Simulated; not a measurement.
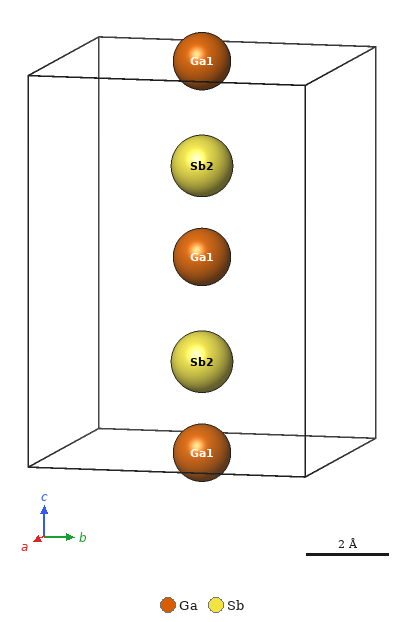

Figure 1. The starting structure (spheres-only view of the 2 repeat of the cell, with the vacuum cut short, seen slightly off an axis; atoms are numbered from 1 in the order of the input).

## Geometry relaxation, with input and output: GaSb (charge +0.5) (part 1 of 2)

- system: GaSb (2 atoms in the cell, total charge +0.5)
- method: DFT, PBE, plane waves, PAW, spin-polarised

The structure derives from an entry of the Crystallography Open Database. Some settings of this run were made unusual or wrong on purpose. Figures and captions count atoms from 1; the log counts them from 0 in places.

### Output
```
The last accepted step is kept in [file] (removed where the run ends without a failure and the disk answers)
Engine: dft, x86_64-unknown-linux-gnu
Pseudopotentials: kind: paw
Pseudopotential: Ga, paw, valence charge 13, recommended cutoff 420 eV (normal), Ga.paw
Pseudopotential: Sb, paw, valence charge 15, recommended cutoff 420 eV (normal), Sb.paw
Functional definition: PBE
  parameter kappa = 0.804
  parameter beta = 0.06672455060314922
  exchange = pbe_x(kappa = kappa, mu = beta*pi^2/3)
  correlation = pbe_c(beta = beta)
Crystal: 2 atoms, lattice volume = 405.377 Å³
Basis set: ecut = 420 eV, 7917 PW (Γ), exchange–correlation on 128×128×72 points (8 copies of the dense FFT grid, shifted against one another)
Bands: 19, of which v1, the nominal top of the filled ones, is band 14 counted from 1 (13 counted from 0)
Symmetry: 4 space group operations
Space group: Pmm2 (ITA 25), of the structure as read, at distance tolerance 7.4e-5 Å
Magnetic group: BNS 25.57 (UNI 155), of the structure as read, at distance tolerance 7.4e-5 Å
k-points: 7 of 13 (time reversal used)
Non-local potential: Ga, projectors of the file, l = 0: 2, l = 1: 2, l = 2: 3, l = 3: 1
Non-local potential: Sb, projectors of the file, l = 0: 2, l = 1: 2, l = 2: 2, l = 3: 2
PAW form: soft (Blöchl's): semilocal exchange-correlation on the pseudo side does not see the compensation charge
PAW one-centre angular grid: Ga, 590 points (default); XC on 64 Gauss nodes
PAW one-centre angular grid: Sb, 590 points (default); XC on 64 Gauss nodes
Initial density: superposition of atomic densities (neutral atoms scaled as one to the charged cell's electrons: chi_scale 0, normalization atom)
Starting moments: Σ|m| = 1 μB on 2 of 2 sites
Initial wavefunctions: pseudopotential atomic-orbital guess
Functional: x = pbe(κ = 0.804, μ = 0.2195149727645171), c = pbe(β = 0.06672455060314922)
SCF iter   1: F=—  HF=-10264.119286 eV  |F-HF|=—  |Δ(HF+E_count)|=         —  Δρ=2.55e-2 (↑5.72e-3 ↓2.55e-2)  dr2=2.92e0  dr2_m=6.90e-1  M=0.310 μB ∫|m|=0.312 μB  β_m=0.30  ethr=3.10e-3  ⟨swp⟩=10.8  Hψ=1802  notcnv=0
preconditioner: auto → LDOS  [metal: Δε(μ)=0.051 eV  Ē_g=6.839 eV  σ=0.050 eV  W_gap=0.45  n_scr=38 (ndim 8)  ℏωp=4.3 eV  f_vac=0.723  D(μ)=5.06/eV (n_scr^D=22)]
spin=Collinear: LDOS preconditioning applied to the charge; magnetization (m = ρ↑ − ρ↓) channel mixes plain (no charge-response kernel on spin).
SCF iter   2: F=—  HF=-10263.332279 eV  |F-HF|=—  |Δ(HF+E_count)|=   7.87e-1  Δρ=1.59e-2 (↑5.16e-3 ↓1.59e-2)  dr2=1.28e0  dr2_m=3.41e-1  M=0.280 μB ∫|m|=0.281 μB  β_m=0.30  ethr=3.10e-3  ⟨swp⟩=3.3  Hψ=631  notcnv=0  defer=10
preconditioner: auto → Resta (q_TF=auto, 1.742 Å⁻¹)  ε∞=1.4  [insulator: Δε(μ)=0.146 eV  Ē_g=6.709 eV  σ=0.050 eV  W_gap=0.51  n_scr=38 (ndim 8)  ℏωp=4.3 eV  f_vac=0.728  D(μ)=5.24/eV (n_scr^D=26)  ε∞_Penn≈1.4  vacuum switching on, ρ_ref=3.3e-3 e/Å³]
spin=Collinear: Resta preconditioning applied to the charge; magnetization (m = ρ↑ − ρ↓) channel mixes plain (no charge-response kernel on spin).
SCF iter   3: F=—  HF=-10262.809536 eV  |F-HF|=—  |Δ(HF+E_count)|=   5.23e-1  Δρ=7.77e-3 (↑7.77e-3 ↓6.09e-3)  dr2=1.10e-1  dr2_m=1.65e-1  M=0.268 μB ∫|m|=0.268 μB  β_m=0.30  ethr=3.10e-3  ⟨swp⟩=3.2  Hψ=637  notcnv=0  defer=10
SCF iter   4: F=—  HF=-10262.801724 eV  |F-HF|=—  |Δ(HF+E_count)|=   7.81e-3  Δρ=4.96e-3 (↑4.54e-3 ↓4.96e-3)  dr2=1.72e-2  dr2_m=8.19e-2  M=0.269 μB ∫|m|=0.269 μB  β_m=0.30  ethr=3.99e-4  ⟨swp⟩=2.5  Hψ=517  notcnv=0  defer=10
SCF iter   5: F=—  HF=-10262.805383 eV  |F-HF|=—  |Δ(HF+E_count)|=   3.66e-3  Δρ=3.56e-3 (↑3.56e-3 ↓3.09e-3)  dr2=2.12e-3  dr2_m=4.06e-2  M=0.269 μB ∫|m|=0.269 μB  β_m=0.30  ethr=6.26e-5  ⟨swp⟩=2.5  Hψ=453  notcnv=0  defer=10
SCF iter   6: F=—  HF=-10262.808062 eV  |F-HF|=—  |Δ(HF+E_count)|=   2.68e-3  Δρ=2.34e-3 (↑2.34e-3 ↓2.34e-3)  dr2=4.54e-4  dr2_m=2.02e-2  M=0.269 μB ∫|m|=0.270 μB  β_m=0.30  ethr=7.70e-6  ⟨swp⟩=2.4  Hψ=414  notcnv=0  defer=10
SCF iter   7: F=—  HF=-10262.809383 eV  |F-HF|=—  |Δ(HF+E_count)|=   1.32e-3  Δρ=1.65e-3 (↑1.64e-3 ↓1.65e-3)  dr2=2.23e-5  dr2_m=1.00e-2  M=0.269 μB ∫|m|=0.270 μB  β_m=0.30  ethr=1.65e-6  ⟨swp⟩=2.0  Hψ=459  notcnv=0  defer=10
Mixer restart at iter 7: flushing history
spin-set hold released at iteration 7 (site moments contracting): the magnetisation degrees of freedom join the quasi-Newton model from the next iteration; the mixer history was flushed
SCF iter   8: F=—  HF=-10262.810187 eV  |F-HF|=—  |Δ(HF+E_count)|=   8.04e-4  Δρ=1.16e-3 (↑1.16e-3 ↓1.16e-3)  dr2=7.70e-6  dr2_m=5.00e-3  M=0.269 μB ∫|m|=0.271 μB  β_m=0.65  ethr=8.10e-8  ⟨swp⟩=2.5  Hψ=460  notcnv=0  defer=10
SCF iter   9: F=—  HF=-10262.811092 eV  |F-HF|=—  |Δ(HF+E_count)|=   9.06e-4  Δρ=3.79e-5 (↑2.73e-5 ↓3.79e-5)  dr2=2.06e-6  dr2_m=3.78e-6  M=0.270 μB ∫|m|=0.274 μB  β_m=0.70  ethr=2.80e-8  ⟨swp⟩=3.0  Hψ=509  notcnv=0  defer=10
SCF iter  10: F=—  HF=-10262.811067 eV  |F-HF|=—  |Δ(HF+E_count)|=   2.57e-5  Δρ=2.05e-5 (↑2.05e-5 ↓1.47e-5)  dr2=6.08e-7  dr2_m=1.13e-6  M=0.270 μB ∫|m|=0.274 μB  β_m=0.80  ethr=7.50e-9  ⟨swp⟩=2.4  Hψ=463  notcnv=0  defer=10
SCF iter  11: F=—  HF=-10262.811070 eV  |F-HF|=—  |Δ(HF+E_count)|=   3.70e-6  Δρ=9.96e-6 (↑5.83e-6 ↓9.96e-6)  dr2=3.56e-7  dr2_m=2.14e-7  M=0.270 μB ∫|m|=0.275 μB  β_m=0.80  ethr=2.21e-9  ⟨swp⟩=2.5  Hψ=466  notcnv=0  defer=10
SCF iter  12: F=—  HF=-10262.811071 eV  |F-HF|=—  |Δ(HF+E_count)|=   7.95e-7  Δρ=1.66e-6 (↑1.66e-6 ↓1.46e-6)  dr2=1.41e-8  dr2_m=6.60e-9  M=0.270 μB ∫|m|=0.275 μB  β_m=0.81  ethr=3.64e-10  ⟨swp⟩=8.6  Hψ=1617  notcnv=0
SCF iter  13: F=—  HF=-10262.811071 eV  |F-HF|=—  |Δ(HF+E_count)|=   2.09e-8  Δρ=8.72e-7 (↑8.72e-7 ↓8.09e-7)  dr2=5.81e-9  dr2_m=8.69e-10  M=0.270 μB ∫|m|=0.275 μB  β_m=0.70  ethr=5.11e-11  ⟨swp⟩=5.1  Hψ=1016  notcnv=0
SCF iter  14: F=—  HF=-10262.811071 eV  |F-HF|=—  |Δ(HF+E_count)|=   1.50e-9  Δρ=3.18e-7 (↑3.18e-7 ↓3.16e-7)  dr2=9.84e-10  dr2_m=1.33e-10  M=0.270 μB ∫|m|=0.275 μB  β_m=0.72  ethr=2.11e-11  ⟨swp⟩=3.1  Hψ=635  notcnv=0
SCF iter  15: F=-10262.811071 eV  HF=-10262.811071 eV  |F-HF|=4.37e-11  |Δ(HF+E_count)|=  1.42e-10  Δρ=7.37e-8 (↑7.37e-8 ↓6.76e-8)  dr2=3.09e-11  dr2_m=9.47e-12  M=0.270 μB ∫|m|=0.275 μB  ethr=3.58e-12  ⟨swp⟩=3.5  Hψ=714  notcnv=0
SCF 1 converged in 15 iterations: F = -10262.811071 eV  dr2 = 3.09e-11
  greatest PAW one-centre occupation: 0.996 electrons in one spin orbital (limit 2), on the Sb atom at site 1 (counted from 0), in its partial waves of l = 2
relax step   1: F+E_penalty+E_count = -10262.81107117 eV  Δ(F+E_penalty+E_count) = +0.000e0 eV  max|allowed force component| = 3.610e0 eV/Å  Δτ_max = 0.0000 Å  P = +0.853 GPa  Ω = 405.377 Å³  fix = [a, b, alpha, beta, gamma]  reactions: a -0.072, b -0.088 GPa  (15 SCF iters, dr2 threshold 1.00e-7 eV, accepted)
Crystal: 2 atoms, lattice volume = 412.553 Å³
Basis set: ecut = 420 eV, 8069 PW (Γ), exchange–correlation on 128×128×72 points (8 copies of the dense FFT grid, shifted against one another)
Initial density: handed on by an earlier stage of this run
Starting moments: Σ|m| = 1 μB on 2 of 2 sites; this step starts from the density that it was given
Initial wavefunctions: those handed on with the density
iter 1 solved again at ethr=6.98e-4 eV; its pass at ethr=3.10e-3 eV (dr2=1.92e-1 eV) is discarded
SCF iter   1: F=—  HF=-10263.204427 eV  |F-HF|=—  |Δ(HF+E_count)|=         —  Δρ=6.31e-3 (↑1.95e-3 ↓6.31e-3)  dr2=1.99e-1  dr2_m=4.12e-2  M=0.198 μB ∫|m|=0.199 μB  β_m=0.30  ethr=6.98e-4  ⟨swp⟩=1.0  Hψ=1666  notcnv=0
preconditioner: auto → LDOS  [metal: Δε(μ)=0.042 eV  Ē_g=14.359 eV  σ=0.050 eV  W_gap=0.39  n_scr=38 (ndim 8)  ℏωp=7.6 eV  f_vac=0.766  D(μ)=6.86/eV (n_scr^D=38)]
spin=Collinear: LDOS preconditioning applied to the charge; magnetization (m = ρ↑ − ρ↓) channel mixes plain (no charge-response kernel on spin).
SCF iter   2: F=—  HF=-10263.162420 eV  |F-HF|=—  |Δ(HF+E_count)|=   4.20e-2  Δρ=3.86e-3 (↑1.37e-3 ↓3.86e-3)  dr2=3.99e-2  dr2_m=2.10e-2  M=0.173 μB ∫|m|=0.176 μB  β_m=0.43  ethr=6.98e-4  ⟨swp⟩=3.6  Hψ=544  notcnv=0
SCF iter   3: F=—  HF=-10263.167515 eV  |F-HF|=—  |Δ(HF+E_count)|=   5.09e-3  Δρ=1.23e-3 (↑9.63e-4 ↓1.23e-3)  dr2=5.77e-3  dr2_m=3.48e-3  M=0.128 μB ∫|m|=0.132 μB  β_m=0.65  ethr=1.45e-4  ⟨swp⟩=3.0  Hψ=566  notcnv=0
SCF iter   4: F=—  HF=-10263.172080 eV  |F-HF|=—  |Δ(HF+E_count)|=   4.56e-3  Δρ=3.74e-4 (↑3.74e-4 ↓3.04e-4)  dr2=3.12e-3  dr2_m=9.65e-5  M=0.085 μB ∫|m|=0.088 μB  β_m=0.82  ethr=2.10e-5  ⟨swp⟩=2.6  Hψ=427  notcnv=0
SCF iter   5: F=—  HF=-10263.172158 eV  |F-HF|=—  |Δ(HF+E_count)|=   7.88e-5  Δρ=2.20e-4 (↑2.20e-4 ↓2.00e-4)  dr2=1.44e-3  dr2_m=1.40e-5  M=0.063 μB ∫|m|=0.065 μB  β_m=0.69  ethr=1.14e-5  ⟨swp⟩=2.0  Hψ=348  notcnv=0
SCF iter   6: F=—  HF=-10263.171622 eV  |F-HF|=—  |Δ(HF+E_count)|=   5.37e-4  Δρ=8.47e-5 (↑8.47e-5 ↓7.74e-5)  dr2=9.28e-5  dr2_m=3.36e-6  M=0.051 μB ∫|m|=0.053 μB  β_m=0.71  ethr=5.25e-6  ⟨swp⟩=2.0  Hψ=380  notcnv=0
SCF iter   7: F=—  HF=-10263.171653 eV  |F-HF|=—  |Δ(HF+E_count)|=   3.17e-5  Δρ=4.31e-5 (↑2.88e-5 ↓4.31e-5)  dr2=3.66e-5  dr2_m=8.03e-7  M=0.053 μB ∫|m|=0.054 μB  β_m=0.75  ethr=3.38e-7  ⟨swp⟩=2.1  Hψ=404  notcnv=0
SCF iter   8: F=—  HF=-10263.171658 eV  |F-HF|=—  |Δ(HF+E_count)|=   4.48e-6  Δρ=1.96e-5 (↑1.23e-5 ↓1.96e-5)  dr2=5.64e-6  dr2_m=3.90e-7  M=0.053 μB ∫|m|=0.054 μB  β_m=0.83  ethr=1.33e-7  ⟨swp⟩=1.4  Hψ=291  notcnv=0
SCF iter   9: F=—  HF=-10263.171661 eV  |F-HF|=—  |Δ(HF+E_count)|=   2.96e-6  Δρ=9.62e-6 (↑6.83e-6 ↓9.62e-6)  dr2=2.57e-7  dr2_m=2.21e-7  M=0.055 μB ∫|m|=0.056 μB  β_m=0.91  ethr=2.05e-8  ⟨swp⟩=2.6  Hψ=415  notcnv=0
iter 10 did not close the SCF: its close was put off for a magnetic moment that had not settled (scf_convergence_deferred on its scf_iter line)
SCF iter  10: F=-10263.171663 eV  HF=-10263.171662 eV  |F-HF|=3.16e-7  |Δ(HF+E_count)|=   1.55e-6  Δρ=7.55e-6 (↑6.45e-6 ↓7.55e-6)  dr2=6.58e-8  dr2_m=1.76e-7  M=0.057 μB ∫|m|=0.059 μB  β_m=0.96  ethr=7.27e-10  ⟨swp⟩=8.4  Hψ=1226  notcnv=0
iter 11 did not close the SCF: its close was put off for a magnetic moment that had not settled (scf_convergence_deferred on its scf_iter line)
SCF iter  11: F=-10263.171664 eV  HF=-10263.171663 eV  |F-HF|=2.88e-7  |Δ(HF+E_count)|=   1.11e-6  Δρ=7.47e-6 (↑6.57e-6 ↓7.47e-6)  dr2=4.21e-8  dr2_m=1.80e-7  M=0.060 μB ∫|m|=0.061 μB  β_m=0.98  ethr=2.39e-10  ⟨swp⟩=2.7  Hψ=948  notcnv=0
iter 12 did not close the SCF: its close was put off for a magnetic moment that had not settled (scf_convergence_deferred on its scf_iter line)
SCF iter  12: F=-10263.171665 eV  HF=-10263.171665 eV  |F-HF|=1.95e-7  |Δ(HF+E_count)|=   1.62e-6  Δρ=7.09e-6 (↑5.93e-6 ↓7.09e-6)  dr2=7.52e-8  dr2_m=1.52e-7  M=0.065 μB ∫|m|=0.066 μB  β_m=0.99  ethr=1.53e-10  ⟨swp⟩=2.5  Hψ=1010  notcnv=0
iter 13 did not close the SCF: its close was put off for a magnetic moment that had not settled (scf_convergence_deferred on its scf_iter line)
SCF iter  13: F=-10263.171667 eV  HF=-10263.171667 eV  |F-HF|=2.65e-8  |Δ(HF+E_count)|=   1.54e-6  Δρ=6.18e-6 (↑5.28e-6 ↓6.18e-6)  dr2=1.93e-7  dr2_m=1.05e-7  M=0.070 μB ∫|m|=0.072 μB  β_m=0.22  ethr=1.53e-10  ⟨swp⟩=2.8  Hψ=1102  notcnv=0
iter 14 did not close the SCF: its close was put off for a magnetic moment that had not settled (scf_convergence_deferred on its scf_iter line)
SCF iter  14: F=-10263.171667 eV  HF=-10263.171667 eV  |F-HF|=7.12e-8  |Δ(HF+E_count)|=   8.86e-7  Δρ=3.82e-6 (↑2.65e-6 ↓3.82e-6)  dr2=4.59e-8  dr2_m=3.41e-8  M=0.074 μB ∫|m|=0.076 μB  β_m=0.76  ethr=1.53e-10  ⟨swp⟩=3.1  Hψ=1115  notcnv=0
SCF iter  15: F=—  HF=-10263.171668 eV  |F-HF|=—  |Δ(HF+E_count)|=   9.88e-8  Δρ=3.86e-6 (↑2.34e-6 ↓3.86e-6)  dr2=2.48e-7  dr2_m=1.81e-8  M=0.086 μB ∫|m|=0.088 μB  β_m=0.79  ethr=1.53e-10  ⟨swp⟩=3.9  Hψ=662  notcnv=0  recentre
iter 16 did not close the SCF: its close was put off for a magnetic moment that had not settled (scf_convergence_deferred on its scf_iter line)
SCF iter  16: F=-10263.171668 eV  HF=-10263.171668 eV  |F-HF|=1.69e-8  |Δ(HF+E_count)|=   4.44e-7  Δρ=1.71e-6 (↑1.71e-6 ↓9.54e-7)  dr2=3.01e-8  dr2_m=1.04e-9  M=0.081 μB ∫|m|=0.083 μB  β_m=0.71  ethr=1.53e-10  ⟨swp⟩=2.9  Hψ=1076  notcnv=0
iter 17 did not close the SCF: its close was put off for a magnetic moment that had not settled (scf_convergence_deferred on its scf_iter line)
SCF iter  17: F=-10263.171668 eV  HF=-10263.171668 eV  |F-HF|=3.13e-8  |Δ(HF+E_count)|=   1.97e-8  Δρ=1.21e-6 (↑1.21e-6 ↓9.09e-7)  dr2=4.09e-8  dr2_m=4.25e-10  M=0.079 μB ∫|m|=0.081 μB  β_m=0.72  ethr=1.09e-10  ⟨swp⟩=2.2  Hψ=889  notcnv=0
iter 18 did not close the SCF: its close was put off for a magnetic moment that had not settled (scf_convergence_deferred on its scf_iter line)
SCF iter  18: F=-10263.171668 eV  HF=-10263.171668 eV  |F-HF|=3.43e-9  |Δ(HF+E_count)|=   1.67e-8  Δρ=7.05e-7 (↑7.05e-7 ↓1.76e-7)  dr2=5.98e-9  dr2_m=3.05e-10  M=0.080 μB ∫|m|=0.083 μB  β_m=0.86  ethr=1.09e-10  ⟨swp⟩=2.1  Hψ=871  notcnv=0
SCF iter  19: F=-10263.171668 eV  HF=-10263.171668 eV  |F-HF|=4.62e-10  |Δ(HF+E_count)|=  6.91e-10  Δρ=2.09e-7 (↑2.09e-7 ↓8.73e-8)  dr2=7.05e-10  dr2_m=2.36e-11  M=0.081 μB ∫|m|=0.083 μB  ethr=2.18e-11  ⟨swp⟩=1.6  Hψ=718  notcnv=0
SCF 2 converged in 19 iterations: F = -10263.171668 eV  dr2 = 7.05e-10
[... from here on the iterations of each SCF are left out, up to the last one ...]
relax step   2: F+E_penalty+E_count = -10263.17166797 eV  Δ(F+E_penalty+E_count) = -3.606e-1 eV  max|allowed force component| = 8.211e-2 eV/Å  Δτ_max = 0.0825 Å  P = +0.640 GPa  Ω = 412.553 Å³  energy of the carried Pulay correction = -2.144e-4 eV  fix = [a, b, alpha, beta, gamma]  reactions: a -0.067, b -0.083 GPa  (19 SCF iters, dr2 threshold 2.00e-7 eV, accepted)
Crystal: 2 atoms, lattice volume = 425.994 Å³
Basis set: ecut = 420 eV, 8369 PW (Γ), exchange–correlation on 128×128×72 points (8 copies of the dense FFT grid, shifted against one another)
preconditioner: auto → Resta (q_TF=auto, 1.728 Å⁻¹)  ε∞=1.3  [insulator: Δε(μ)=0.165 eV  Ē_g=13.907 eV  σ=0.050 eV  W_gap=0.89  n_scr=38 (ndim 8)  ℏωp=7.5 eV  f_vac=0.767  D(μ)=1.98/eV (n_scr^D=4)  ε∞_Penn≈1.3  vacuum switching on, ρ_ref=1.4e-2 e/Å³]
spin=Collinear: Resta preconditioning applied to the charge; magnetization (m = ρ↑ − ρ↓) channel mixes plain (no charge-response kernel on spin).
the starting moments were not kept: the SCF closed with an absolute magnetisation of 8.4e-6 μB, where they sum to 1 μB in size (2 sites). That is at most 0.1 of that sum. Measured as dr2_m measures the in/out step, that magnetisation stands 6.6e-12 eV from none, at or under the dr2_threshold of 2.0e-7 eV: it is no larger than a step whose dr2_m would equal this threshold.
SCF 3 converged in 12 iterations: F = -10263.276923 eV  dr2 = 6.72e-12
relax step   3: F+E_penalty+E_count = -10263.27692329 eV  Δ(F+E_penalty+E_count) = -1.053e-1 eV  max|allowed force component| = 1.425e-1 eV/Å  Δτ_max = 0.0074 Å  P = +0.273 GPa  Ω = 425.994 Å³  energy of the carried Pulay correction = -6.061e-4 eV  fix = [a, b, alpha, beta, gamma]  reactions: a -0.062, b -0.078 GPa  (12 SCF iters, dr2 threshold 2.00e-7 eV, accepted)
Crystal: 2 atoms, lattice volume = 437.389 Å³
Basis set: ecut = 420 eV, 8549 PW (Γ), exchange–correlation on 128×128×72 points (8 copies of the dense FFT grid, shifted against one another)
preconditioner: auto → Resta (q_TF=auto, 1.720 Å⁻¹)  ε∞=1.3  [insulator: Δε(μ)=0.171 eV  Ē_g=13.749 eV  σ=0.050 eV  W_gap=0.93  n_scr=38 (ndim 8)  ℏωp=7.4 eV  f_vac=0.765  D(μ)=2.16/eV (n_scr^D=4)  ε∞_Penn≈1.3  vacuum switching on, ρ_ref=1.4e-2 e/Å³]
spin=Collinear: Resta preconditioning applied to the charge; magnetization (m = ρ↑ − ρ↓) channel mixes plain (no charge-response kernel on spin).
the starting moments were not kept: the SCF closed with an absolute magnetisation of 1.3e-5 μB, where they sum to 1 μB in size (2 sites). That is at most 0.1 of that sum. Measured as dr2_m measures the in/out step, that magnetisation stands 1.6e-11 eV from none, at or under the dr2_threshold of 2.0e-7 eV: it is no larger than a step whose dr2_m would equal this threshold.
SCF 4 converged in 11 iterations: F = -10263.285314 eV  dr2 = 6.63e-12
relax step   4: F+E_penalty+E_count = -10263.28531419 eV  Δ(F+E_penalty+E_count) = -8.391e-3 eV  max|allowed force component| = 7.306e-2 eV/Å  Δτ_max = 0.0017 Å  P = -0.056 GPa  Ω = 437.389 Å³  energy of the carried Pulay correction = -9.284e-4 eV  fix = [a, b, alpha, beta, gamma]  reactions: a -0.060, b -0.075 GPa  (11 SCF iters, dr2 threshold 2.00e-7 eV, accepted)
Crystal: 2 atoms, lattice volume = 436.997 Å³
preconditioner: auto → Resta (q_TF=auto, 1.721 Å⁻¹)  ε∞=1.3  [insulator: Δε(μ)=0.178 eV  Ē_g=13.835 eV  σ=0.050 eV  W_gap=0.93  n_scr=38 (ndim 8)  ℏωp=7.4 eV  f_vac=0.762  D(μ)=2.16/eV (n_scr^D=4)  ε∞_Penn≈1.3  vacuum switching on, ρ_ref=1.4e-2 e/Å³]
spin=Collinear: Resta preconditioning applied to the charge; magnetization (m = ρ↑ − ρ↓) channel mixes plain (no charge-response kernel on spin).
the starting moments were not kept: the SCF closed with an absolute magnetisation of 3.0e-5 μB, where they sum to 1 μB in size (2 sites). That is at most 0.1 of that sum. Measured as dr2_m measures the in/out step, that magnetisation stands 6.6e-11 eV from none, at or under the dr2_threshold of 2.0e-7 eV: it is no larger than a step whose dr2_m would equal this threshold.
SCF 5 converged in 6 iterations: F = -10263.286356 eV  dr2 = 1.74e-10
```

A run of the calculation behind this (2 atoms in its input) took 33 s (wall time) on 2 threads of AMD EPYC 9R45 (Zen 5). Launch command: `dft run input.yaml --threads 2 --pin off --max-ram 5120MiB --backend cpu --events-out ev --progress --plain --runs-dir out`. The host was shared, and the program was a development build.
